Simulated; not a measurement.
System: ZrPt₃, space group Pm-3m (No. 221).

The given structure:
```xyz
4
Lattice="3.9970 0.0000 0.0000 0.0000 3.9970 0.0000 0.0000 0.0000 3.9970" Properties=species:S:1:pos:R:3 pbc="T T T"
Zr    0.0000    0.0000    0.0000
Pt    0.0000    1.9985    1.9985
Pt    1.9985    0.0000    1.9985
Pt    1.9985    1.9985    0.0000
```

Method: mode Grüneisen parameters, minus d ln(frequency) over d ln(volume), from cells at 0.98 and 1.02 times the rest volume with shape and atoms relaxed, modes matched by rank; plane waves with PAW datasets, Γ-centred k mesh. Level: PBEsol, no spin polarisation.

- wave cutoff: 420 eV
- k mesh: 10×10×10
- occupations: Fermi–Dirac
- smearing width: 0.15 eV
- phonon method: linear response
- q mesh: 1×1×1

Describe the result: the mode Grüneisen parameters against frequency.

They run from 2.44 to 3.06; none is negative, so every mode shown stiffens under compression.

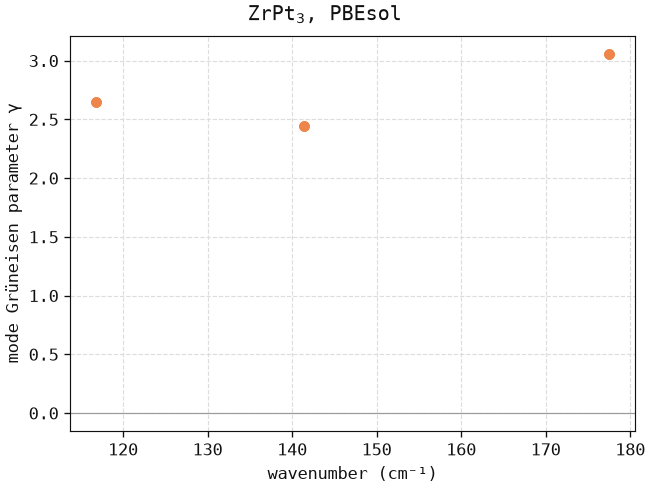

Note: metal sensitive to the k mesh.

Wall-clock times: PBEsol single point (2 runs, 4 atoms), 5.7 s each; PBEsol cell relaxation (4 atoms), 29 s; PBEsol phonon run (3 runs), 3.5 to 3.6 min each. They ran on one thread of Arm Neoverse V2. The times give a sense of scale, and aren't a controlled comparison. The hosts were shared with other jobs. The program was a development build.
